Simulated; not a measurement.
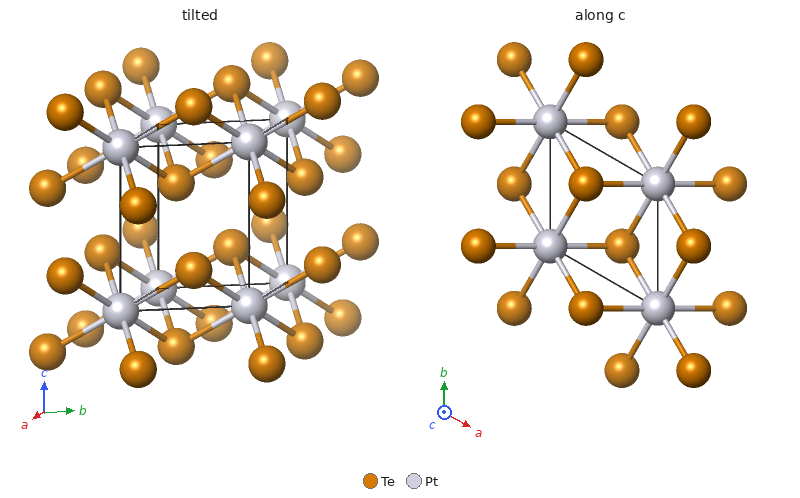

Ball-and-stick representation of a periodic structure, projected slightly off an axis and along the c axis. The simulation cell is drawn as a box. Some neighbours outside the box are added.

Input used:
```yaml
crystal:
  lattice:
    - [4.1127042279, 0.0, 0.0]
    - [-2.0563521139, 3.5617063397, 0.0]
    - [0.0, 0.0, 5.17848684]
  atoms:
    - { symbol: Te, position: [0.3333333333, 0.6666666667, 0.2734985585] }
    - { symbol: Te, position: [0.6666666667, 0.3333333333, 0.7265014415] }
    - { symbol: Pt, position: [0.0, 0.0, 0.0] }
basis:
  ecutwfc: 420
kpoints:
  mp_grid: { grid: [12, 12, 8] }
hamiltonian:
  xc: pbe
scf:
  occupations: { method: gaussian, width: 0.1 }
output:
  forces: true
  stress: true
  eigenvalues: true
```

Run with DFT PBE, scalar-relativistic, plane waves, PAW and these settings: 420 eV cutoff, a 12×12×8 mesh of k-points, Gaussian smearing of 0.1 eV, no spin polarisation.

**Predict the gap.**

A metal: bands cross the Fermi level.

**What pressure does the calculation give for this cell?**

The computed pressure is -1.8 GPa (stretched: it would shrink).

It goes back to a structure as deposited in the Crystallography Open Database. The cell was then strained or its atoms displaced on purpose. An electronic-structure calculation with the program was run on it.

At this level of theory the cell isn't at rest (force components up to 0.7 eV/Å), so its distances can differ from those at equilibrium, the more so the softer the solid.

Time and hardware: the PBE single point behind this (3 atoms in its input) needed 4.3 s of wall time on one thread (processor not recorded). The program was a development build.
